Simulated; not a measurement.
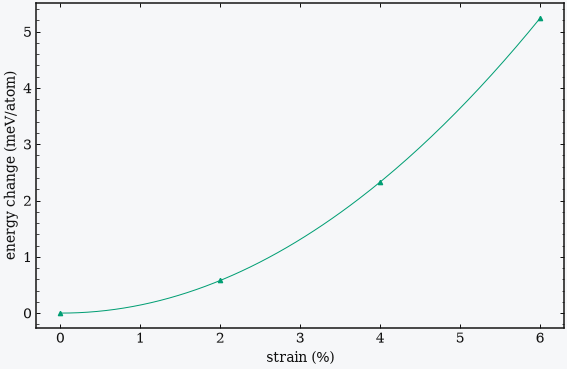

The picture above shows the energy change against strain.

Computed with an electronic-structure code: energy, stress and cell of a relaxed crystal along a series of strains, atoms and what the cell freedom names relaxed within the symmetry; stress is positive in compression; plane waves with PAW datasets, Γ-centred k mesh; energies extrapolated to zero smearing. Level: r2SCAN, no spin polarisation.

> For which of these solids was it computed?
A. AlGa₃N₄, Pm (No. 6), 11.1 Å³/atom, strain kind biaxial ab
B. SnO, P4/nmm (No. 129), 17.9 Å³/atom, strain kind shear ca
C. Ge, Fd-3m (No. 227), 22.8 Å³/atom, strain kind uniaxial c

B, SnO: energy change from 0.00 meV/atom to 5.24 meV/atom. The others give: Ge, energy change from 0.00 meV/atom to 26.70 meV/atom; AlGa₃N₄, energy change from 0.00 meV/atom to 26.75 meV/atom.

For Ge, limits of the calculation: a crossing between the sampled k points may be missed; the gap is small or closes, and spin-orbit coupling could change it; narrow smearing for a metal.

For SnO, limits of the calculation: a crossing between the sampled k points may be missed.

Cost: 16 timed runs behind this (inputs of 4 to 8 atoms) needed 21 s to 6.6 min of wall time each (median 99 s), on 1 to 2 threads of Intel Xeon Platinum 8375C (Ice Lake). The hosts were shared, and the program was a development build.
